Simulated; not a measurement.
A series of calculations on MoSe$_{2}$

## 1. Relaxation

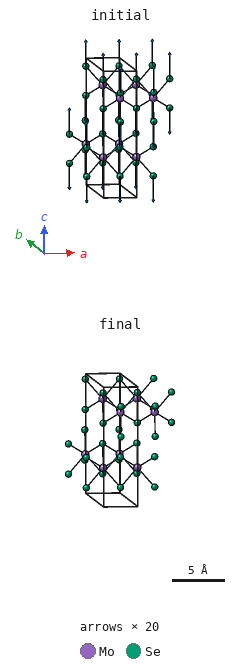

The structure of crystalline MoSe$_{2}$ (built on the MoSe2-type type) before (top) and after (bottom) a relaxation, at one scale. The blue arrows give the displacements (the part carried along by the change of the cell is left out), magnified 20 times.

Style: ball-and-stick. Shown: the cell of the calculation, repeated 2 × 2 × 1 with one cell outlined, from a free direction.

Case: volume 20.618 Å^3/atom.

All numbers below come from DFT r2SCAN, scalar-relativistic, plane waves, PAW.

Input file:
```yaml
crystal:
  lattice:
    - [3.2134636573, 0.0, 0.0]
    - [-1.6067318287, 2.7829411614, 0.0]
    - [0.0, 0.0, 13.833352482]
  atoms:
    - { symbol: Mo, position: [0.3333333333, 0.6666666667, 0.25], spin: 0.05 }
    - { symbol: Mo, position: [0.6666666667, 0.3333333333, 0.75], spin: 0.05 }
    - { symbol: Se, position: [0.3333333333, 0.6666666667, 0.6346873346] }
    - { symbol: Se, position: [0.6666666667, 0.3333333333, 0.1346873346] }
    - { symbol: Se, position: [0.3333333333, 0.6666666667, 0.8653126654] }
    - { symbol: Se, position: [0.6666666667, 0.3333333333, 0.3653126654] }
basis:
  ecutwfc: 500
  ecutrho_ratio: 4
kpoints:
  mp_grid: { grid: [8, 8, 2] }
hamiltonian:
  xc: r2scan
scf:
  occupations: { method: gaussian, width: 0.05 }
output:
  forces: true
  stress: true
  eigenvalues: true
  populations: true
magnetization:
  spin_polarized: true
relax:
  f_tol: 0.04
  max_steps: 40
  cell: { stress_tol: 0.4, fix: [volume] }
```

Run as
```bash
dft run input.yaml --threads 4 --pin off --max-ram 7168MiB --backend cpu --events-out ev --progress --plain --runs-dir out
```

**Describe what moved and what it gained.**

The energy falls by 0.520 eV per cell of the calculation in 3 accepted moves (4 points after the start). The largest force component goes from 1.9 to 0.015 eV/Å. The pressure goes from 14.30 to 1.38 GPa. At 1 point the geometry stayed and the basis and grid were re-selected for the new cell (energy shift of 0.2 meV per cell of the calculation at most each time). The largest moves relative to the cell, 0.15 Å, are those of Se3, Se4, Se5 and Se6. Se3 goes along −c. Mo stays in place. The drawn cell changes at constant volume: a = b 3.213 → 3.305 Å (+2.9 %), c 13.833 → 13.076 Å (−5.5 %). Among the contacts that change: Mo1–Se4 2.447 → 2.526 Å. The space group stays P6_3/mmc (No. 194). The program noted that the starting moments weren't kept. The run took 58 s on 4 threads of Arm Neoverse V2 (shared host), peak memory 0.92 GiB.

Limits of the set-up: without a dispersion correction the spacing of layers or molecules that only dispersion holds together is unreliable.

## 2. Relaxation

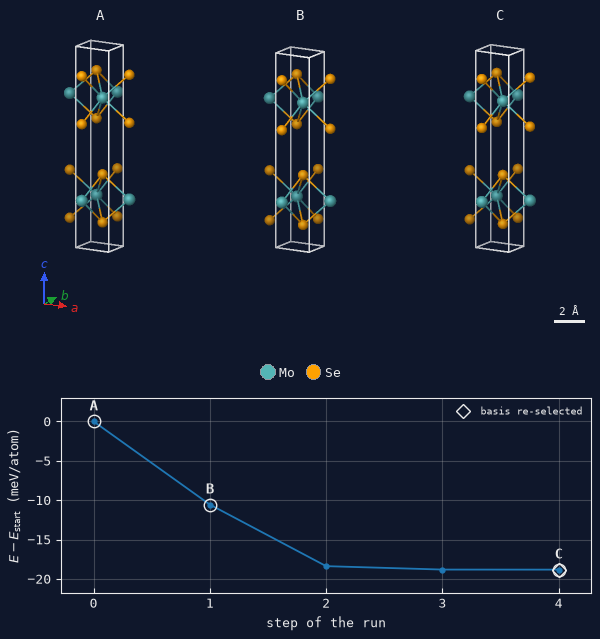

Frames of a relaxation of a crystal of MoSe2 (built on the MoSe2-type type), marked on the history of the run. Style: ball-and-stick. Shown: the cell of the calculation, slightly off an axis.

Case: volume 20.978 Å^3/atom.

Computed with an electronic-structure code, DFT r2SCAN, scalar-relativistic, plane waves, PAW. Settings: plane-wave cutoff 500 eV; k-point mesh 8 × 8 × 2; occupations gaussian; smearing width 0.05 eV; collinear spin; cell relaxed at fixed volume; force threshold 0.04 eV/Å; at most 40 steps.

What happens along the run?

Answer. The largest moves relative to the cell, 0.068 Å, are those of Se atoms. Mo stays in place. The drawn cell changes at constant volume: a = b 3.268 → 3.304 Å (+1.1 %), c 13.610 → 13.313 Å (−2.2 %). Among the contacts that change: Mo–Se 2.490 → 2.527 Å. The space group stays P6_3/mmc (No. 194). After 3 accepted moves (4 points after the start) the energy has fallen by 18.8 meV per atom. Largest force component: 0.87 eV/Å at the start, 0.0062 eV/Å at the end. Pressure: 6.49 GPa at the start and 1.13 GPa at the end. At 1 point the geometry stayed and the basis and grid were re-selected for the new cell (energy shift of less than 0.05 meV per atom at most each time). The program noted that the starting moments weren't kept. Energy changes below include the shifts from bases selected anew. From step 0 to 1: Se atoms move most (0.12 Å), energy −10.6 meV per atom. From step 1 to 4: Se atoms move most (0.05 Å), energy −8.3 meV per atom.

| step | E − E(0), meV/atom | largest force component, eV/Å | pressure, GPa | note |
| --- | --- | --- | --- | --- |
| 0 | 0.00 | 0.8661 | 6.49 |  |
| 1 | -10.56 | 0.6270 | -2.34 |  |
| 2 | -18.38 | 0.0166 | 0.47 |  |
| 3 | -18.81 | 0.0062 | 1.13 |  |
| 4 | -18.82 | 0.0062 | 1.13 | same geometry, new basis |

Limits of the set-up: without a dispersion correction the spacing of layers or molecules that only dispersion holds together is unreliable.

## 3. Distortion

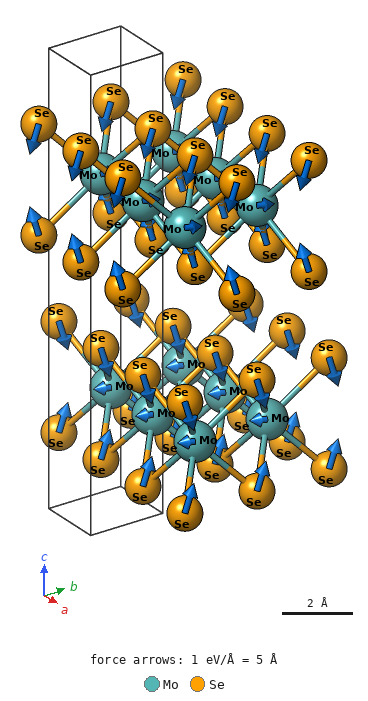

A changed version of crystalline MoSe₂ (built on the MoSe2-type type), with the computed forces as blue arrows. Besides, the cell is strained by +2.0 % along a and none across it (volume +2.0 %). A ball-and-stick model of the cell of the calculation, repeated 3 × 2 × 1 with one cell outlined, seen slightly off an axis.

These are results of DFT r2SCAN, scalar-relativistic, plane waves, PAW, not measurements. Settings: plane-wave cutoff 500 eV; k-point mesh 8 × 8 × 2; occupations gaussian; smearing width 0.05 eV; collinear spin.

How do the forces relate to the distortion?

Answer. The atoms keep their fractional coordinates. No relaxation follows. It costs 5.4 meV per atom. Pressure: −0.1 GPa before, −2.2 GPa after. The principal stresses (compression positive) are −1.3 GPa along [1 2 0], −1.5 GPa along c, −3.8 GPa along a. The largest forces, 0.19 eV/Å, act on 4 Se atoms of the calculation's cell. Some distances before and after: Mo–Se 2.532 → 2.532 to 2.554 Å.

Limits of the set-up: without a dispersion correction the spacing of layers or molecules that only dispersion holds together is unreliable.
